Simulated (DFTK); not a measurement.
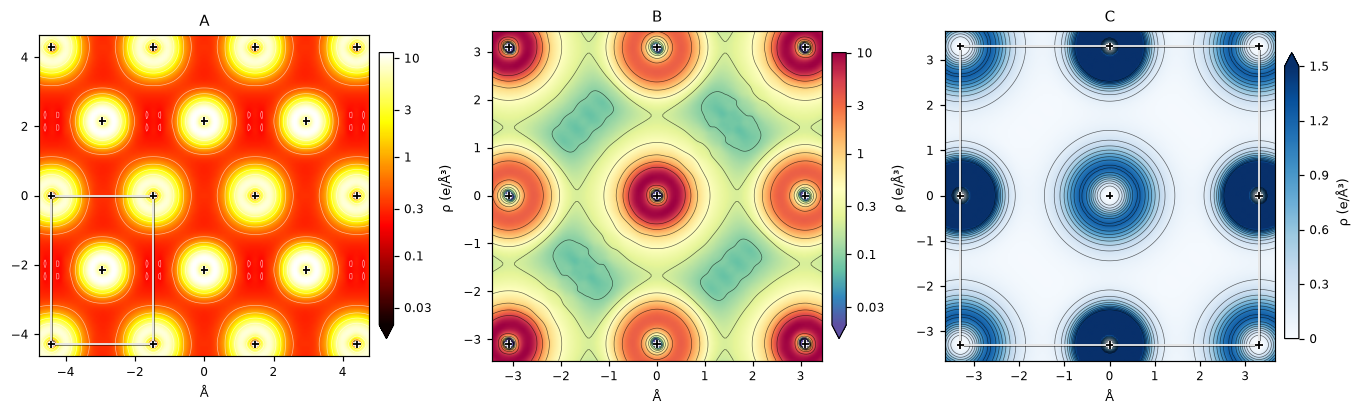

The valence electron density of 3 systems, each on a plane through atoms (crosses mark nuclei in the plane).

All numbers below come from Kohn-Sham DFT of a periodic cell, PBE, dojo.nc.sr.PBE.v0_4_1.standard.upf (DFTK).

System 1: KBr, the (001) plane of the conventional cell. Space group Fm-3m.

```cif
data_structure
_symmetry_space_group_name_H-M 'P 1'
_symmetry_Int_Tables_number 1
_cell_length_a 6.6000
_cell_length_b 6.6000
_cell_length_c 6.6000
_cell_angle_alpha 90.000
_cell_angle_beta 90.000
_cell_angle_gamma 90.000
_cell_volume 287.50
loop_
_atom_site_label
_atom_site_type_symbol
_atom_site_fract_x
_atom_site_fract_y
_atom_site_fract_z
_atom_site_occupancy
Br1 Br 0.50000 0.00000 0.00000 1
Br2 Br 0.00000 0.50000 0.00000 1
Br3 Br 0.00000 0.00000 0.50000 1
Br4 Br 0.50000 0.50000 0.50000 1
K1 K 0.00000 0.00000 0.00000 1
K2 K 0.50000 0.50000 0.00000 1
K3 K 0.50000 0.00000 0.50000 1
K4 K 0.00000 0.50000 0.50000 1
```

System 2: VRu, the (011) plane of the conventional cell. Space group P4/mmm; spin-polarised.

System 3: YSb, the (001) plane of the conventional cell. Space group Fm-3m.

Which map belongs to which system?

Answer. Panel A is system 2, VRu: the plane holds Ru and V. V–Ru (2.60 Å): ρ at the midpoint is about 0.38 e/Å³. Panel B is system 3, YSb: the plane holds Sb and Y. Y–Sb (3.10 Å): the density is about 0.22 e/Å³ at the midpoint. Panel C is system 1, KBr: the plane holds Br and K. K–Br (3.30 Å): the density is about 0.09 e/Å³ at the midpoint, with its minimum of 0.07 e/Å³ about 1.5 Å from K.

Time and hardware: 3 timed runs behind this (PBE single point; inputs of 2 atoms) took 2 to 9.5 min of wall time each, on one thread of AMD EPYC 9R14 (Zen 4) or Intel Xeon Platinum 8259CL (Skylake/Cascade Lake). Launch command: `julia --threads=1 run.jl`. The hosts were shared with other jobs.
